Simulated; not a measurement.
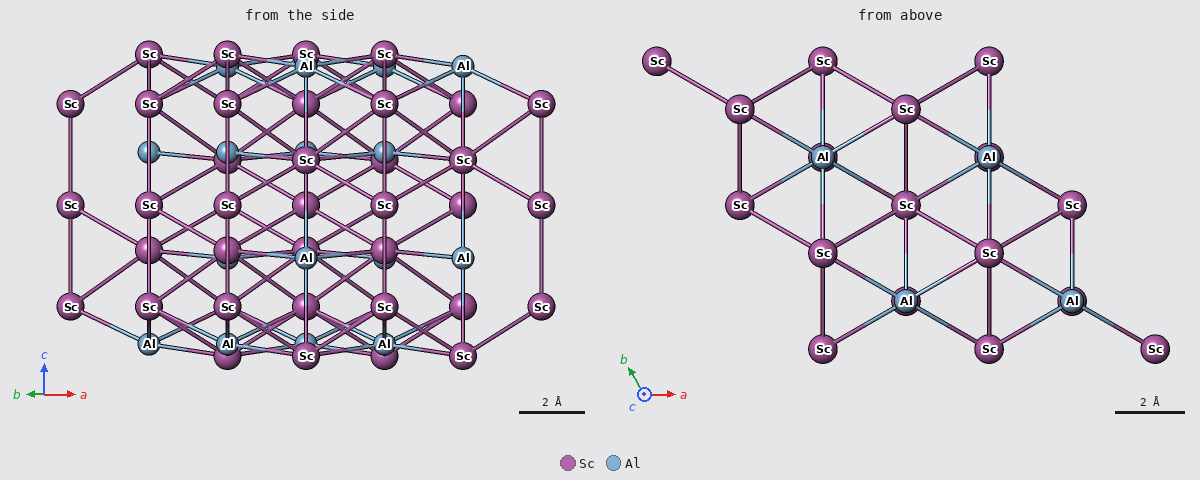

A ball-and-stick picture of a periodic slab, seen from the side and from above. The surface normal points up in side views; the vacuum is left out. 2×2 cells are drawn in the plane, with atoms at the edges repeated.

The cell holds 7 Sc, 4 Al. The slab was cut from bulk Sc2Al (P6_3/mmc).

> How far does the slab extend along the normal?

About 9 Å from the lowest to the highest atom.

> Index the surface.

(0 0 1).

Its origin is a structure based on an entry of the Materials Project, from which, or from its relaxed cell, a slab was cut. The atoms were relaxed in a fixed cell with DFT PBEsol, scalar-relativistic, plane waves, PAW.

Timing: the PBEsol relaxation behind this needed 4.8 min (wall time) on one thread of Intel Xeon Platinum 8259CL (Skylake/Cascade Lake). Shared host; development build.
